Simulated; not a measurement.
System: C (interface cell).

```yaml
crystal:
  lattice:
    - [2.50119, 0.00000, 0.00000]
    - [-1.25059, 2.16609, 0.00000]
    - [0.00000, 0.00000, 30.03735]
  atoms:
    - { symbol: C, position: [0.15036, 0.57518, 0.14119] }
    - { symbol: C, position: [0.48369, 0.24185, 0.14116] }
    - { symbol: C, position: [0.02474, 0.51237, 0.25403] }
    - { symbol: C, position: [0.69139, 0.84570, 0.25399] }
    - { symbol: C, position: [0.93405, 0.46703, 0.36756] }
    - { symbol: C, position: [0.26740, 0.13370, 0.36760] }
    - { symbol: C, position: [0.14707, 0.57353, 0.48170] }
    - { symbol: C, position: [0.81374, 0.90687, 0.48170] }
    - { symbol: C, position: [0.20357, 0.60179, 0.59414] }
    - { symbol: C, position: [0.53690, 0.26845, 0.59422] }
    - { symbol: C, position: [0.58156, 0.29078, 0.70662] }
    - { symbol: C, position: [0.91489, 0.95744, 0.70669] }
    - { symbol: C, position: [0.95850, 0.97925, 0.81994] }
    - { symbol: C, position: [0.29184, 0.64592, 0.81996] }
```

The SCF solution may not be the lowest one.

The calculation used an electronic-structure code, DFT PBE+D3(BJ), scalar-relativistic, plane waves, PAW.

### What can the converged valence pseudo-density and electron localisation function tell about the bonding?

C–C (1.44 Å): ρ is about 1.9 e/Å³ halfway; the ELF peaks at about 0.95 between the atoms.

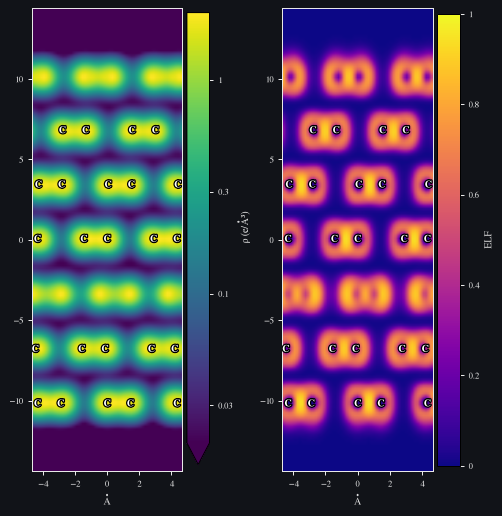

Computed valence pseudo-density and electron localisation function on the (110) plane of the calculation cell, a cut from vacuum to vacuum, in this order. Atoms just off the plane (C, 0.3 Å away) can leave unmarked features too.

Core electrons are frozen (PAW), and the valence fields are smoothed inside the atomic spheres.

Timing: the PBE+D3(BJ) relaxation behind this (14 atoms in its input) took 9.8 min on 2 threads of Arm Neoverse V2, with a peak memory of 0.54 GiB. The command was `dft run input.yaml --threads 2 --pin off --max-ram 5120MiB --backend cpu --events-out ev --progress --plain --runs-dir out`. The host was shared with other jobs. The program was a development build.
